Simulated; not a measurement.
## A series of single points on KF

System: KF (2 atoms in the cell).
Method: DFT PBE, scalar-relativistic, plane waves, PAW, no spin polarisation.

The 8 runs differ only in the geometry, by a shift of atoms along one path in a fixed cell. The shift s is measured from run 5: F2 moves along the Cartesian direction (0.71, −0.71, 0.00). The structure derives from a Materials Project entry.

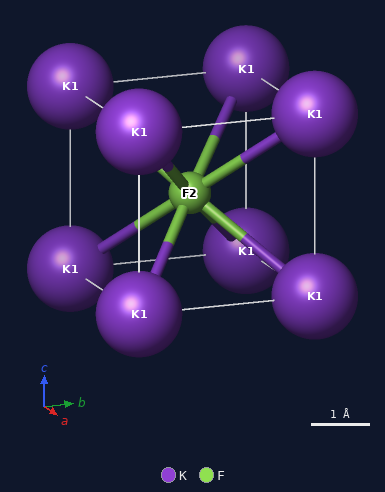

Figure 1. The structure of run 5 (ball-and-stick view of the cell of the calculation, seen slightly off an axis; atoms are numbered from 1 in the order of the input).

**Input of run 5**
```yaml
crystal:
  lattice:
    - [3.258955, 0.0, 0.0]
    - [0.0, 3.258955, 0.0]
    - [0.0, 0.0, 3.258955]
  atoms:
    - { symbol: K, position: [0.0, 0.0, 0.0] }
    - { symbol: F, position: [0.5244095156, 0.4755904844, 0.5] }
basis:
  ecutwfc: 420
kpoints:
  mp_grid: { grid: [8, 8, 8] }
hamiltonian:
  xc: pbe
scf:
  occupations: { method: gaussian, width: 0.05 }
output:
  forces: true
  stress: true
  eigenvalues: true
```

Lattice vectors (Å) and fractional positions of run 5:
```
   3.258955    0.000000    0.000000
   0.000000    3.258955    0.000000
   0.000000    0.000000    3.258955
K   0.000000  0.000000  0.000000
F   0.524410  0.475590  0.500000
```

Run 6 differs from it as follows:
```diff
-    - { symbol: F, position: [0.5244095156, 0.4755904844, 0.5] }
+    - { symbol: F, position: [0.540682526, 0.459317474, 0.5] }
```

**Results, with one run withheld**

| run | shift s of F2 (Å) | free energy per atom, from the lowest run given (meV) | pressure (GPa) | gap on the mesh (eV) | force along the path (eV/Å) |
| --- | --- | --- | --- | --- | --- |
| 1 | −0.4125 | 19.07 | 1.20 | 6.31 | 0.297 |
| 2 | −0.2625 | 4.03 | 0.28 | 6.28 | 0.119 |
| 3 | −0.0750 | 0.00 | 0.01 | 6.27 | −0.028 |
| 4 | −0.0375 | 0.78 | 0.07 | 6.28 | −0.056 |
| 5 | 0.0000 | 2.11 | 0.16 | 6.28 | −0.086 |
| 6 | 0.0750 | ? | ? | ? | ? |
| 7 | 0.1125 | 9.89 | 0.66 | 6.29 | −0.197 |
| 8 | 0.1500 | 14.01 | 0.91 | 6.30 | −0.244 |

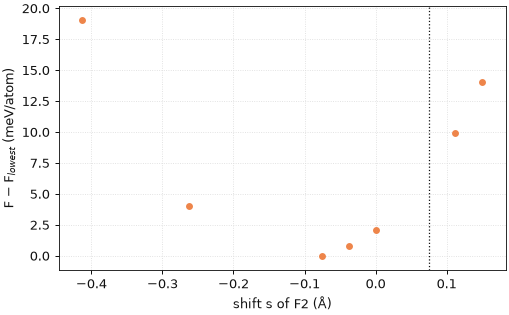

Figure 2. Free energy per atom of the runs given; the dotted line marks run 6.

What should run 6 give?

A cubic polynomial in the coordinate, fitted to the 7 runs given, misses them by at most 0.23 meV per atom. With x = s + 0.0750, it reads F = −0.20444 + 17.076 x + 208.63 x² − 32.304 x³ (meV per atom). At run 6 it gives 6.94 meV per atom, and the run itself gives 6.60. The slope of the fit gives a force −dF/ds of −0.155 eV/Å along the path (summed over the atoms that move), and the printed forces give −0.156 eV/Å. The fit has its minimum at s = −0.1155 Å. The gap on the mesh lies between 6.27 eV (run 3) and 6.31 eV (run 1); run 6 has 6.29 eV. These are gaps of this functional on this mesh, which can miss the band edges; they aren't the measured gap.

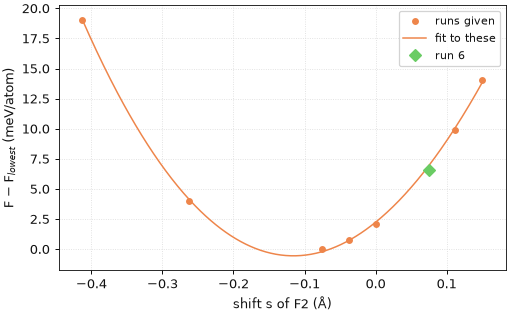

Figure 3. The fit and the withheld run.

**Output, shortened to warnings, some set-up lines, iterations and results (run 6)**
```
Basis set: ecut = 420 eV, 691 PW (Γ), exchange–correlation on 48×48×48 points (8 copies of the dense FFT grid, shifted against one another)
Symmetry: 4 space group operations
k-points: 105 of 512 (time reversal used)
Initial density: superposition of atomic densities (neutral atoms: chi_scale 0, normalization atom), corrected by the library's trained network
[...]
SCF iter   1: F=—  HF=-2348.583911 eV  |F-HF|=—  |Δ(HF+E_count)|=         —  Δρ=7.93e-4  dr2=2.69e-4  ethr=1.77e-3  ⟨swp⟩=6.0  Hψ=8263  notcnv=0
SCF iter   2: F=—  HF=-2348.583522 eV  |F-HF|=—  |Δ(HF+E_count)|=   3.89e-4  Δρ=6.15e-4  dr2=1.39e-4  ethr=1.68e-6  ⟨swp⟩=2.1  Hψ=2879  notcnv=0
SCF iter   3: F=—  HF=-2348.583535 eV  |F-HF|=—  |Δ(HF+E_count)|=   1.22e-5  Δρ=5.36e-4  dr2=4.55e-5  ethr=8.68e-7  ⟨swp⟩=2.0  Hψ=1995  notcnv=0
SCF iter   4: F=—  HF=-2348.583379 eV  |F-HF|=—  |Δ(HF+E_count)|=   1.56e-4  Δρ=1.85e-4  dr2=1.35e-5  ethr=2.84e-7  ⟨swp⟩=2.0  Hψ=1995  notcnv=0
SCF iter   5: F=—  HF=-2348.583383 eV  |F-HF|=—  |Δ(HF+E_count)|=   4.44e-6  Δρ=4.00e-5  dr2=2.34e-7  ethr=8.44e-8  ⟨swp⟩=2.1  Hψ=1611  notcnv=0
SCF iter   6: F=—  HF=-2348.583384 eV  |F-HF|=—  |Δ(HF+E_count)|=   6.23e-7  Δρ=2.44e-5  dr2=1.14e-7  ethr=6.25e-10  ⟨swp⟩=5.0  Hψ=5955  notcnv=0
SCF iter   7: F=-2348.583384 eV  HF=-2348.583384 eV  |F-HF|=2.16e-8  |Δ(HF+E_count)|=   4.52e-8  Δρ=1.08e-5  dr2=2.92e-8  ethr=6.25e-10  ⟨swp⟩=3.9  Hψ=4956  notcnv=0
SCF 1 converged in 7 iterations: F = -2348.583384 eV  dr2 = 2.92e-8
SCF converged after 7 iterations
Free energy (F): -2348.583384 eV
Harris-Foulkes:  -2348.583384 eV  (|F-HF|=2.16e-8)
Internal energy: -2348.583384 eV  (E = F + TS)
E sigma→0 (E₀):  -2348.583384 eV
Fermi energy:    5.784052 eV
--- Per-component energies (eV) ---
  E_band       = -113.625415
  E_kinetic    = 461.841704
  E_local      = -1025.545469  (includes V_loc(G=0)·N_el)
  E_nonlocal   = 85.887363
  E_hartree    = 363.888195
  E_xc         = -216.377047
  E_vxc        = -268.980117  (∫ρ·V_xc dr)
  E_paw        = -982.107842  (= ΣΔE_a)
  E_vpaw       = -94.601805  (= ΣTr[D̂ρ^β])
  E_aug_tail   = 0.002061  (compensation charges beyond the density's cutoff)
  E_ewald      = -1036.172349
  E_smearing   = -0.000000  (= −TS)
  E_closure    = 0.000000  (closes the sum)
  Σ components = -2348.583384   (vs F -2348.583384, Δ=0.00e0)
--- Forces (eV/Å), atoms counted from 1 ---
  atom   1  K      0.11004702    -0.11004702     0.00000000
  atom   2  F     -0.11012306     0.11012306     0.00000000
  max |Σ_I F_I| component: 7.60e-5 eV/Å
--- Stress (GPa, compression-positive) ---
        0.440789      -0.413103       0.000000
       -0.413103       0.440789       0.000000
        0.000000       0.000000       0.472371
  P = ⅓ Tr σ = 0.4513 GPa (4.513 kbar)
```

Timing: 8 timed runs behind this (PBE single point; inputs of 2 atoms) took 4.2 to 5.8 s of wall time each (median 5.1 s), on one thread (processor not recorded). The program was a development build.
